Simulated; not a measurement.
TiAl$_{17}$N$_{18}$: geometry relaxation (part 1 of 3)

- system: TiAl$_{17}$N$_{18}$ (defect cell, 36 atoms in the cell)
- method: DFT PBE, scalar-relativistic, plane waves, PAW, spin-polarised

The structure derives from a Materials Project entry. It belongs to a series of runs on one base structure; here: Ti_Al, charge +0, atoms relaxed at the host's cell. Figures and captions count atoms from 1; the log counts them from 0 in places.

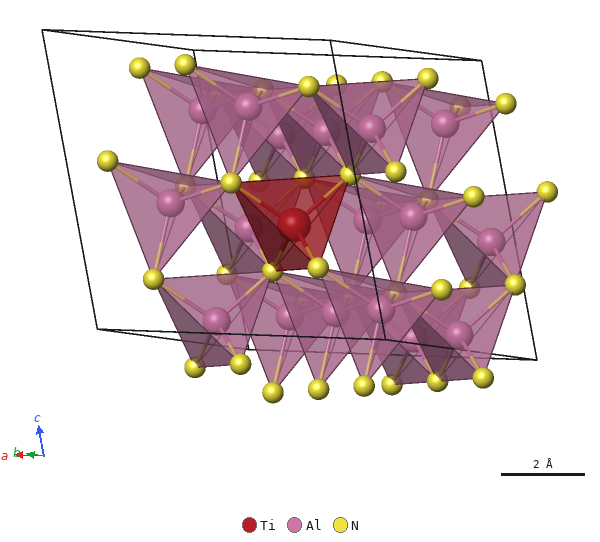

**Figure 1.** The input geometry (polyhedral view of the cell of the calculation, seen at an oblique angle; polyhedra are completed across the faces of the cell).

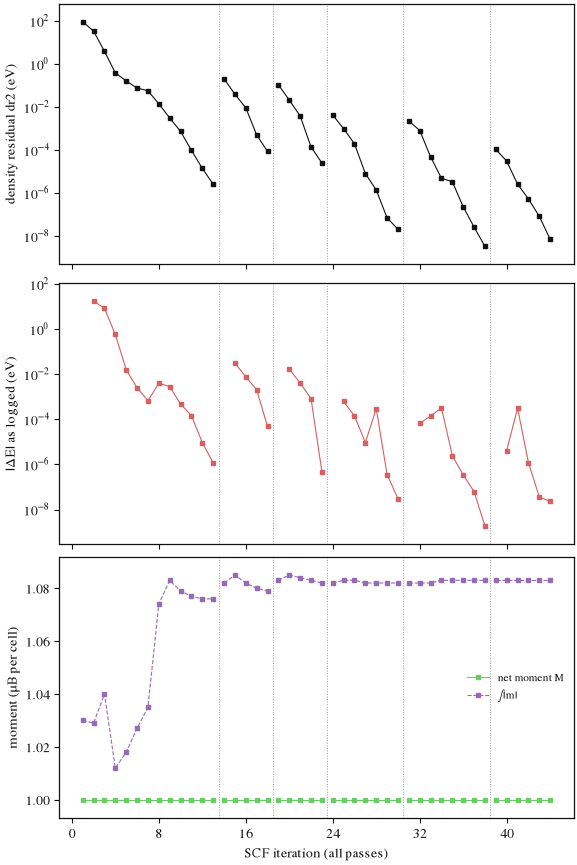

**Figure 2.** Convergence of the self-consistent field: density residual dr2, size of the energy change and magnetic moment against the SCF iteration. The dotted lines part the SCF passes of the relaxation: geometry steps, rejected trials and re-solves on a re-selected basis. The 6 passes take 5 to 13 iterations each, 44 in all. The net moment stays at 1.0 μB per cell.

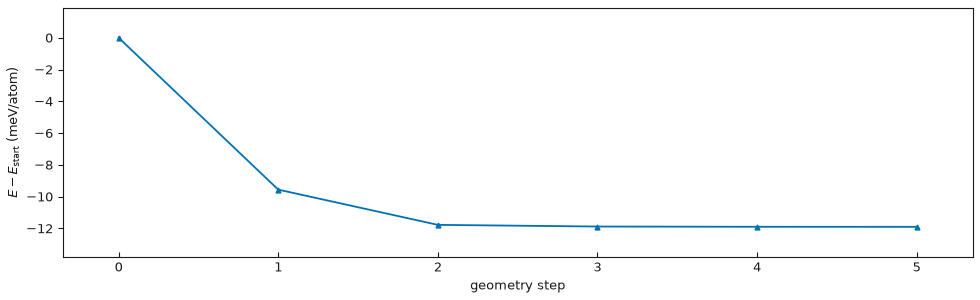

**Figure 3.** Progress of the relaxation, step by step (the first geometry is step 0 here and step 1 in the log).

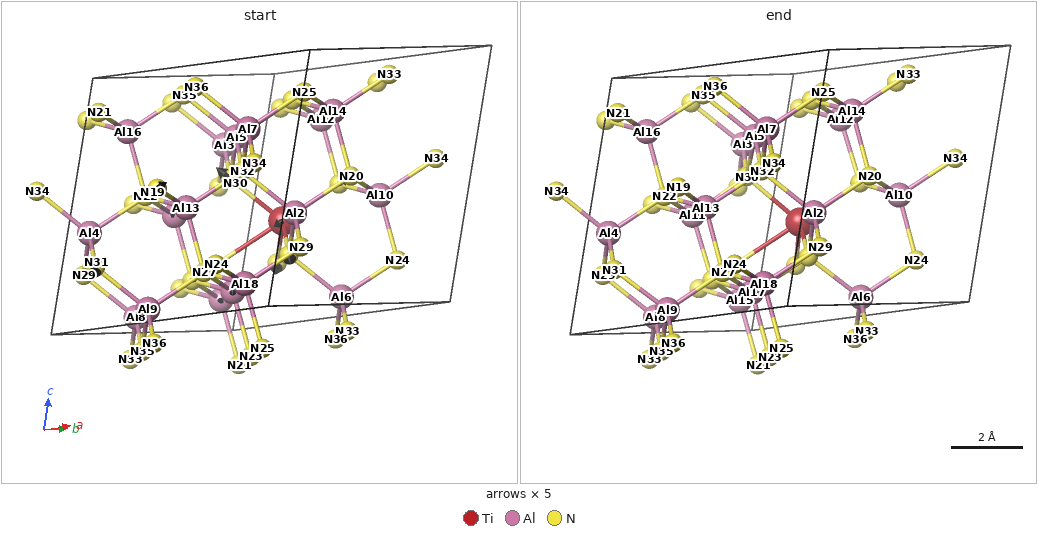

**Figure 4.** Before (left) and after (right) the relaxation, at one scale (ball-and-stick view of the cell of the calculation, with bonded neighbours outside it, seen at an oblique angle). The black arrows give the displacements, magnified 5 times. The largest moves, 0.11 Å, are those of N28, N30 and N31. Largest moves by element: N 0.11 Å, Ti 0.06 Å, Al 0.03 Å. The cell stays as it was. Among the contacts that change: Ti1–N19 1.915 → 2.044 Å, Ti1–N26 3.103 → 3.006 Å, Ti1–N28 1.902 → 1.990 Å, Al8–N26 1.915 → 1.938 Å. Among the angles that change: Ti1–N28–Al17 108.2° → 104.1°, N30–Al5–N35 110.7° → 107.6°, Al2–N28–Al6 110.7° → 113.3°. Over 5 geometry steps the energy falls by 11.9 meV per atom. Largest force component: 2.1 eV/Å at the start, 0.0025 eV/Å at the end. (Atoms are counted from 1 in the order of the input.)

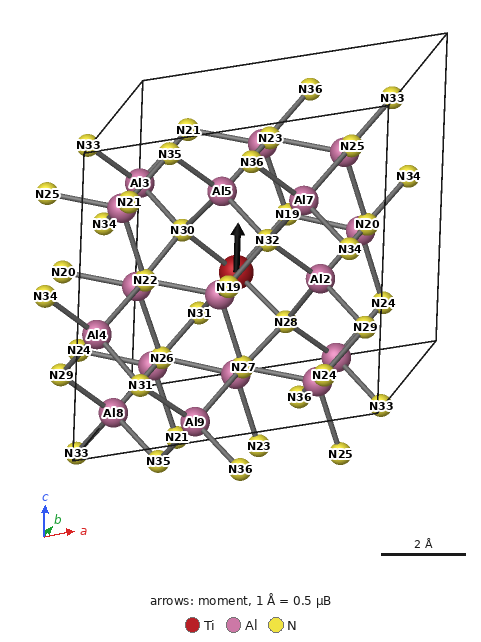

**Figure 5.** Magnetic moments of the sites as black arrows (ball-and-stick view of the cell of the calculation, seen slightly off an axis; bonded neighbours outside the cell are drawn too; atoms are numbered from 1 in the order of the input); small moments hardly show. The run is collinear, so the axis drawn is arbitrary. Site moments: Ti1 (0.60 μB). They are counted near the atoms and needn't add up to the moment of the cell.

These pictures come from the run below.

Input file:
```yaml
crystal:
  lattice:
    - [-4.6953054943, 2.7108358911, 5.0180193555]
    - [0.0, -5.4216717821, 5.0180193555]
    - [4.6953054943, 2.7108358911, 5.0180193555]
  atoms:
    - { symbol: Ti, position: [0.3886338706, 0.721967204, 0.3886338706], spin: 0.2 }
    - { symbol: Al, position: [0.721967204, 0.3886338706, 0.3886338706] }
    - { symbol: Al, position: [0.0553005373, 0.721967204, 0.721967204] }
    - { symbol: Al, position: [0.0553005373, 0.0553005373, 0.3886338706] }
    - { symbol: Al, position: [0.3886338706, 0.3886338706, 0.721967204] }
    - { symbol: Al, position: [0.721967204, 0.721967204, 0.0553005373] }
    - { symbol: Al, position: [0.721967204, 0.0553005373, 0.721967204] }
    - { symbol: Al, position: [0.0553005373, 0.3886338706, 0.0553005373] }
    - { symbol: Al, position: [0.3886338706, 0.0553005373, 0.0553005373] }
    - { symbol: Al, position: [0.7775227595, 0.7775227595, 0.4441894262] }
    - { symbol: Al, position: [0.1108560929, 0.4441894262, 0.4441894262] }
    - { symbol: Al, position: [0.4441894262, 0.7775227595, 0.7775227595] }
    - { symbol: Al, position: [0.4441894262, 0.1108560929, 0.4441894262] }
    - { symbol: Al, position: [0.7775227595, 0.4441894262, 0.7775227595] }
    - { symbol: Al, position: [0.1108560929, 0.7775227595, 0.1108560929] }
    - { symbol: Al, position: [0.1108560929, 0.1108560929, 0.7775227595] }
    - { symbol: Al, position: [0.4441894262, 0.4441894262, 0.1108560929] }
    - { symbol: Al, position: [0.7775227595, 0.1108560929, 0.1108560929] }
    - { symbol: "N", position: [0.5158105738, 0.8491439071, 0.5158105738], spin: 0.2 }
    - { symbol: "N", position: [0.8491439071, 0.5158105738, 0.5158105738] }
    - { symbol: "N", position: [0.1824772405, 0.8491439071, 0.8491439071] }
    - { symbol: "N", position: [0.1824772405, 0.1824772405, 0.5158105738] }
    - { symbol: "N", position: [0.5158105738, 0.5158105738, 0.8491439071] }
    - { symbol: "N", position: [0.8491439071, 0.8491439071, 0.1824772405] }
    - { symbol: "N", position: [0.8491439071, 0.1824772405, 0.8491439071] }
    - { symbol: "N", position: [0.1824772405, 0.5158105738, 0.1824772405] }
    - { symbol: "N", position: [0.5158105738, 0.1824772405, 0.1824772405] }
    - { symbol: "N", position: [0.5713661294, 0.5713661294, 0.238032796], spin: 0.2 }
    - { symbol: "N", position: [0.9046994627, 0.238032796, 0.238032796] }
    - { symbol: "N", position: [0.238032796, 0.5713661294, 0.5713661294], spin: 0.2 }
    - { symbol: "N", position: [0.238032796, 0.9046994627, 0.238032796], spin: 0.2 }
    - { symbol: "N", position: [0.5713661294, 0.238032796, 0.5713661294] }
    - { symbol: "N", position: [0.9046994627, 0.5713661294, 0.9046994627] }
    - { symbol: "N", position: [0.9046994627, 0.9046994627, 0.5713661294] }
    - { symbol: "N", position: [0.238032796, 0.238032796, 0.9046994627] }
    - { symbol: "N", position: [0.5713661294, 0.9046994627, 0.9046994627] }
  host:
    lattice:
      - [3.1302036629, 0.0, 0.0]
      - [-1.5651018314, 2.7108358911, 0.0]
      - [0.0, 0.0, 5.0180193555]
    atoms:
      - { symbol: Al, position: [0.6666666667, 0.3333333333, 0.4992349453] }
      - { symbol: Al, position: [0.3333333333, 0.6666666667, 0.9992349453] }
      - { symbol: "N", position: [0.6666666667, 0.3333333333, 0.8807650547] }
      - { symbol: "N", position: [0.3333333333, 0.6666666667, 0.3807650547] }
basis:
  ecutwfc: 420
  xc_grid: 2
kpoints:
  mp_grid: { grid: [2, 2, 2], shift: [0.5, 0.5, 0.5] }
hamiltonian:
  xc: pbe
scf:
  occupations: { method: gaussian, width: 0.02 }
  lower_state_search: "off"
output:
  forces: true
  stress: false
  eigenvalues: true
  populations: true
  charged_corrections:
    defect_position: [0.38863387, 0.7219672, 0.38863387]
    epsilon: [[8.2877, 0.0, 0.0], [0.0, 8.2877, 0.0], [0.0, 0.0, 9.8361]]
magnetization:
  spin_polarized: true
relax:
  adjacent_minimum: "off"
  f_tol: 0.03
  max_steps: 40
```

Command:
```bash
dft run input.yaml --threads 8 --pin off --max-ram 16384MiB --backend cpu --events-out ev --progress --plain --runs-dir out
```

Log:
```
Engine: dft, x86_64-unknown-linux-gnu
Pseudopotentials: kind: paw
Pseudopotential: Ti, paw, valence charge 12, recommended cutoff 420 eV (normal), Ti.paw
Pseudopotential: Al, paw, valence charge 3, recommended cutoff 420 eV (normal), Al.paw
Pseudopotential: N, paw, valence charge 5, recommended cutoff 420 eV (normal), N.paw
Functional definition: PBE
  parameter kappa = 0.804
  parameter beta = 0.06672455060314922
  exchange = pbe_x(kappa = kappa, mu = beta*pi^2/3)
  correlation = pbe_c(beta = beta)
Crystal: 36 atoms, lattice volume = 383.222 Å³
Basis set: ecut = 420 eV, 7511 PW (Γ), exchange–correlation on 100×100×100 points (8 copies of the dense FFT grid, shifted against one another)
Bands: 113, of which v1, the nominal top of the filled ones, is band 77 counted from 1 (76 counted from 0)
Symmetry: 6 space group operations
Space group: R3m (ITA 160), of the structure as read, at distance tolerance 7.3e-5 Å
Magnetic group: BNS 160.65 (UNI 1295), of the structure as read, at distance tolerance 7.3e-5 Å
k-points: 2 of 8 (time reversal used)
Non-local potential: Ti, projectors of the file, l = 0: 3, l = 1: 2, l = 2: 3, l = 3: 1
Non-local potential: Al, projectors of the file, l = 0: 2, l = 1: 2, l = 2: 1
Non-local potential: N, projectors of the file, l = 0: 2, l = 1: 2, l = 2: 1
PAW form: soft (Blöchl's): semilocal exchange-correlation on the pseudo side does not see the compensation charge
PAW one-centre angular grid: Ti, 590 points (default); XC on 64 Gauss nodes
PAW one-centre angular grid: Al, 110 points (default); XC on 64 Gauss nodes
PAW one-centre angular grid: N, 110 points (default); XC on 64 Gauss nodes
Initial density: superposition of atomic densities (chi_scale 0.1, normalization cell, long waves kept (reshape's long-wave potential 0.17 eV rms))
Starting moments: Σ|m| = 1 μB on 5 of 36 sites
Initial wavefunctions: pseudopotential atomic-orbital guess
Functional: x = pbe(κ = 0.804, μ = 0.2195149727645171), c = pbe(β = 0.06672455060314922)
SCF iter   1: F=—  HF=-18623.248135 eV  |F-HF|=—  |Δ(HF+E_count)|=         —  Δρ=6.84e-2 (↑6.84e-2 ↓6.68e-2)  dr2=9.22e1  dr2_m=3.40e-1  M=1.000 μB ∫|m|=1.030 μB  β_m=0.30  ethr=3.10e-3  ⟨swp⟩=6.0  Hψ=2020  notcnv=0  defer=20
preconditioner: auto → Kerker (q_TF=auto, 2.341 Å⁻¹)  [metal: Δε(μ)=0.015 eV  Ē_g=13.278 eV  σ=0.020 eV  W_gap=0.39  n_scr=92 (ndim 8)  ℏωp=22.8 eV  f_vac=0.000  D(μ)=42.69/eV (n_scr^D=600)]
spin=Collinear: Kerker preconditioning applied to the charge; magnetization (m = ρ↑ − ρ↓) channel mixes plain (no charge-response kernel on spin).
SCF iter   2: F=—  HF=-18605.771107 eV  |F-HF|=—  |Δ(HF+E_count)|=    1.75e1  Δρ=3.91e-2 (↑3.91e-2 ↓3.85e-2)  dr2=3.35e1  dr2_m=1.77e-1  M=1.000 μB ∫|m|=1.029 μB  β_m=0.30  ethr=3.10e-3  ⟨swp⟩=3.0  Hψ=859  notcnv=0  defer=125
SCF iter   3: F=—  HF=-18597.250949 eV  |F-HF|=—  |Δ(HF+E_count)|=    8.52e0  Δρ=1.88e-2 (↑1.88e-2 ↓1.84e-2)  dr2=3.91e0  dr2_m=6.17e-2  M=1.000 μB ∫|m|=1.040 μB  β_m=0.30  ethr=3.10e-3  ⟨swp⟩=3.0  Hψ=1028  notcnv=0  defer=125
SCF iter   4: F=—  HF=-18596.665707 eV  |F-HF|=—  |Δ(HF+E_count)|=   5.85e-1  Δρ=5.50e-3 (↑5.50e-3 ↓5.11e-3)  dr2=3.86e-1  dr2_m=2.43e-2  M=1.000 μB ∫|m|=1.012 μB  β_m=0.30  ethr=2.56e-3  ⟨swp⟩=2.8  Hψ=561  notcnv=0  defer=125
SCF iter   5: F=—  HF=-18596.681713 eV  |F-HF|=—  |Δ(HF+E_count)|=   1.60e-2  Δρ=3.54e-3 (↑3.54e-3 ↓3.28e-3)  dr2=1.63e-1  dr2_m=1.46e-2  M=1.000 μB ∫|m|=1.018 μB  β_m=0.30  ethr=2.52e-4  ⟨swp⟩=2.0  Hψ=399  notcnv=0  defer=125
SCF iter   6: F=—  HF=-18596.679174 eV  |F-HF|=—  |Δ(HF+E_count)|=   2.54e-3  Δρ=2.29e-3 (↑2.29e-3 ↓2.23e-3)  dr2=7.62e-2  dr2_m=1.06e-2  M=1.000 μB ∫|m|=1.027 μB  β_m=0.30  ethr=1.07e-4  ⟨swp⟩=3.0  Hψ=654  notcnv=0  defer=125
Mixer restart at iter 6: flushing history
spin-set hold released at iteration 6 (site moments contracting): the magnetisation degrees of freedom join the quasi-Newton model from the next iteration; the mixer history was flushed
SCF iter   7: F=—  HF=-18596.679849 eV  |F-HF|=—  |Δ(HF+E_count)|=   6.74e-4  Δρ=1.76e-3 (↑1.76e-3 ↓1.73e-3)  dr2=5.71e-2  dr2_m=6.14e-3  M=1.000 μB ∫|m|=1.035 μB  β_m=0.64  ethr=4.98e-5  ⟨swp⟩=2.0  Hψ=346  notcnv=0  defer=125
SCF iter   8: F=—  HF=-18596.675841 eV  |F-HF|=—  |Δ(HF+E_count)|=   4.01e-3  Δρ=3.96e-4 (↑3.96e-4 ↓3.50e-4)  dr2=1.41e-2  dr2_m=1.74e-5  M=1.000 μB ∫|m|=1.074 μB  β_m=0.71  ethr=3.74e-5  ⟨swp⟩=3.0  Hψ=589  notcnv=0  defer=125
SCF iter   9: F=—  HF=-18596.672981 eV  |F-HF|=—  |Δ(HF+E_count)|=   2.86e-3  Δρ=5.10e-4 (↑5.10e-4 ↓2.45e-4)  dr2=3.13e-3  dr2_m=2.84e-4  M=1.000 μB ∫|m|=1.083 μB  β_m=0.86  ethr=9.24e-6  ⟨swp⟩=2.2  Hψ=474  notcnv=0  defer=125
SCF iter  10: F=—  HF=-18596.672496 eV  |F-HF|=—  |Δ(HF+E_count)|=   4.84e-4  Δρ=2.46e-4 (↑1.42e-4 ↓2.46e-4)  dr2=7.38e-4  dr2_m=1.51e-5  M=1.000 μB ∫|m|=1.079 μB  β_m=0.78  ethr=2.05e-6  ⟨swp⟩=2.0  Hψ=734  notcnv=0  defer=125
SCF iter  11: F=—  HF=-18596.672350 eV  |F-HF|=—  |Δ(HF+E_count)|=   1.46e-4  Δρ=8.72e-5 (↑8.72e-5 ↓4.20e-5)  dr2=9.75e-5  dr2_m=4.21e-6  M=1.000 μB ∫|m|=1.077 μB  β_m=0.86  ethr=4.82e-7  ⟨swp⟩=2.0  Hψ=581  notcnv=0  defer=125
iter 12 did not close the SCF: its close was put off for a magnetic moment that had not settled (scf_convergence_deferred on its scf_iter line)
SCF iter  12: F=-18596.672333 eV  HF=-18596.672341 eV  |F-HF|=8.06e-6  |Δ(HF+E_count)|=   9.37e-6  Δρ=2.13e-5 (↑2.13e-5 ↓1.92e-5)  dr2=1.42e-5  dr2_m=2.57e-7  M=1.000 μB ∫|m|=1.076 μB  β_m=0.93  ethr=1.47e-8  ⟨swp⟩=13.5  Hψ=2875  notcnv=0
SCF iter  13: F=-18596.672338 eV  HF=-18596.672340 eV  |F-HF|=1.69e-6  |Δ(HF+E_count)|=   1.18e-6  Δρ=1.17e-5 (↑1.17e-5 ↓1.15e-5)  dr2=2.59e-6  dr2_m=5.82e-9  M=1.000 μB ∫|m|=1.076 μB  ethr=9.30e-9  ⟨swp⟩=4.0  Hψ=1409  notcnv=0
SCF 1 converged in 13 iterations: F = -18596.672338 eV  dr2 = 2.59e-6
  greatest PAW one-centre occupation: 0.999 electrons in one spin orbital (limit 2), on the Ti atom at site 0 (counted from 0), in its partial waves of l = 0
relax step   1: F+E_penalty+E_count = -18596.67233809 eV  Δ(F+E_penalty+E_count) = +0.000e0 eV  max|allowed force component| = 2.115e0 eV/Å  Δτ_max = 0.0000 Å  (13 SCF iters, dr2 threshold 2.25e-5 eV, accepted)
Initial density: handed on by an earlier stage of this run
Starting moments: Σ|m| = 1 μB on 5 of 36 sites; this step starts from the density that it was given
Initial wavefunctions: those handed on with the density
iter 1 solved again at ethr=1.29e-4 eV; its pass at ethr=3.10e-3 eV (dr2=1.97e-1 eV) is discarded
```

The PBE relaxation behind this (36 atoms in its input) took 17 s of wall time on 8 threads of Intel Xeon Platinum 8488C (Sapphire Rapids), with a peak memory of 1.2 GiB. The machine was shared, and the program was a development build.
